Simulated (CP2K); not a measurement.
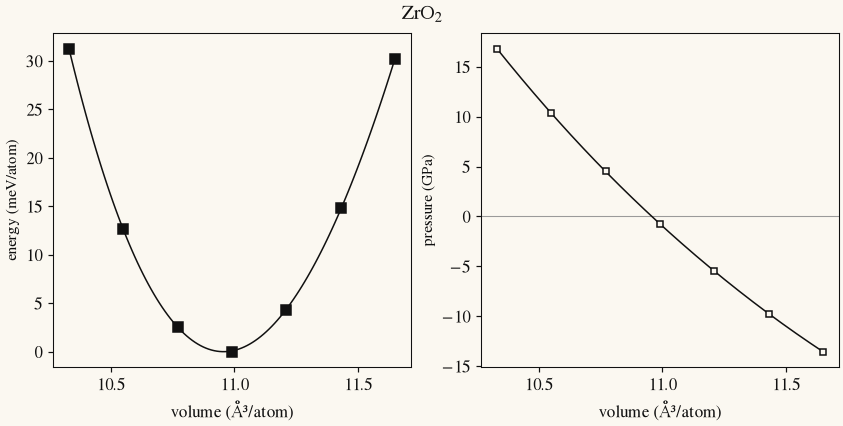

The picture above shows the energy and pressure against volume for ZrO₂, space group Fm-3m (No. 225).

Starting cell:
```
CELL_PARAMETERS angstrom
3.59928 0.00000 0.00000
1.79964 3.11706 0.00000
1.79964 1.03902 2.93880
ATOMIC_POSITIONS crystal
Zr 0.00000 0.00000 0.00000
O 0.75000 0.75000 0.75000
O 0.25000 0.25000 0.25000
```

Method: DFT in Gaussian orbitals with a plane-wave density, no spin polarisation; energies at scaled volumes of the given cell, shape and fractions fixed, counted from the fit's minimum, third-order Birch-Murnaghan fit (CP2K 2026.2). Level: PBEsol.

k mesh 9×9×9; occupations Fermi–Dirac; smearing width 0.1 eV; potentials GTH PBE with UZH TZVP basis; density cutoff 8163 eV; program settings ngrids 4, basis sets Zr TZVP-MOLOPT-PBE-GTH-q12, basis sets O TZVP-MOLOPT-PBE-GTH-q6, cutoff ry 600 Ry, rel cutoff ry 60 Ry.

Q: Give the fitted equation-of-state parameters.

A: A third-order Birch–Murnaghan fit gives V0 = 10.96 Å³/atom, B0 = 250 GPa and B′ = 5.0.

Q: Read off the course of the pressure.

A: It falls from 16.81 GPa at volume 10.33 Å³/atom to −13.55 GPa at 11.65 Å³/atom, and changes sign near 10.96 Å³/atom.

Time and hardware: the PBEsol equation of state behind this (3 atoms in its input) took 10 min of wall time on 2 threads of Intel Xeon Platinum 8488C (Sapphire Rapids). The host was shared with other jobs.
